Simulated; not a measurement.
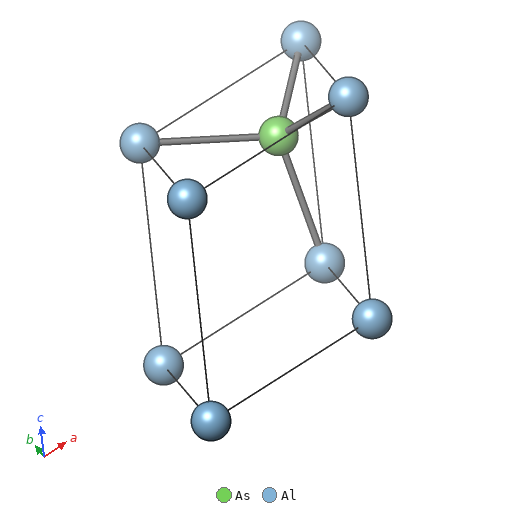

System: AlAs, space group F-43m (No. 216). The picture shows the cell.

Input file:
```
crystal:
  lattice:
    - [0.0, 2.8304, 2.8304]
    - [2.8304, 0.0, 2.8304]
    - [2.8304, 2.8304, 0.0]
  atoms:
    - { symbol: As, position: [0.75, 0.75, 0.75] }
    - { symbol: Al, position: [0.0, 0.0, 0.0] }
hamiltonian:
  xc: pbesol
  pseudopotentials: { kind: paw }
kpoints:
  mp_grid: { grid: [6, 6, 6] }
scf:
  occupations: { method: fixed }
output:
  forces: true
  stress: true
elastic:
  mode: relaxed_ion
  stencil: two_point
```

Launched with:
```bash
dft run input.yaml --threads 2 --pin off --max-ram 5632MiB --backend cpu --events-out ev --progress --plain --runs-dir out
```

How it was computed, with an electronic-structure code: plane-wave DFT, no spin polarisation; elastic constants in Voigt order on the axes of the given cell. Level: PBEsol.

```json
{"setting": "k mesh", "value": "6×6×6"}
{"setting": "occupations", "value": "fixed"}
{"setting": "potentials", "value": "built-in PAW"}
{"setting": "wave cutoff", "value": "420 eV"}
{"setting": "density cutoff", "value": "1680 eV"}
{"setting": "program settings", "value": "xc grid level 2, xc grid task forces"}
```

What does the calculation give for the stiffness matrix in Voigt order?

All six eigenvalues of the matrix are positive (the least is 52.1 GPa), so the crystal is mechanically stable. Over all directions E runs from 72 to 127 GPa, a ratio of 1.76. E is 72 GPa along x, y and z alike, and 127 GPa along the body diagonal x + y + z. The Hill averages are K = 75 GPa and G = 40 GPa; K/G = 1.87.

Stiffness matrix C (GPa), Voigt order:
```tsv
	xx	yy	zz	yz	xz	xy
xx	110.6	56.8	56.8	0.0	0.0	0.0
yy	56.8	110.6	56.8	0.0	0.0	0.0
zz	56.8	56.8	110.6	0.0	0.0	0.0
yz	0.0	0.0	0.0	52.1	0.0	0.0
xz	0.0	0.0	0.0	0.0	52.1	0.0
xy	0.0	0.0	0.0	0.0	0.0	52.1
```

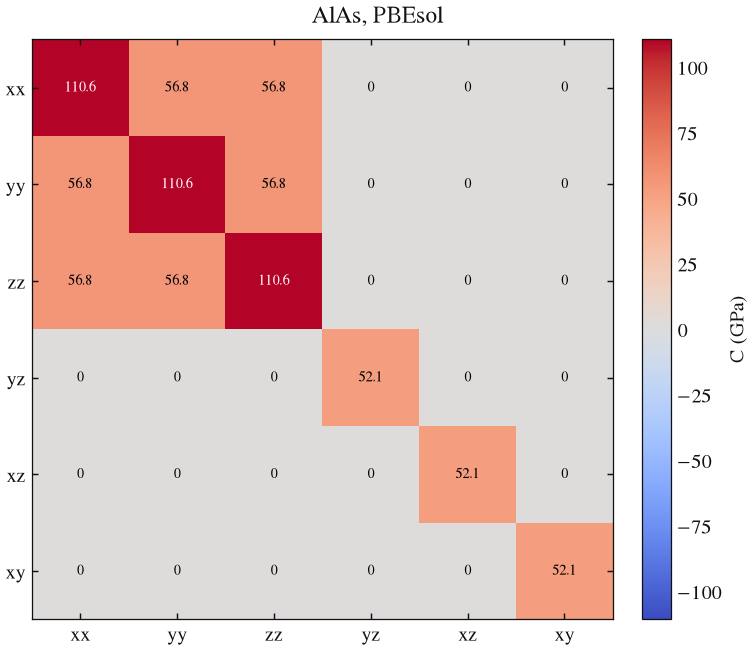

Cost: the PBEsol elastic-constant run behind this (2 atoms in its input) took 38 s of wall time on 2 threads of Intel Xeon at 2.5 GHz (Skylake/Cascade Lake), with a peak memory of 0.38 GiB. The host was shared, so the time is rough. The program was a development build.
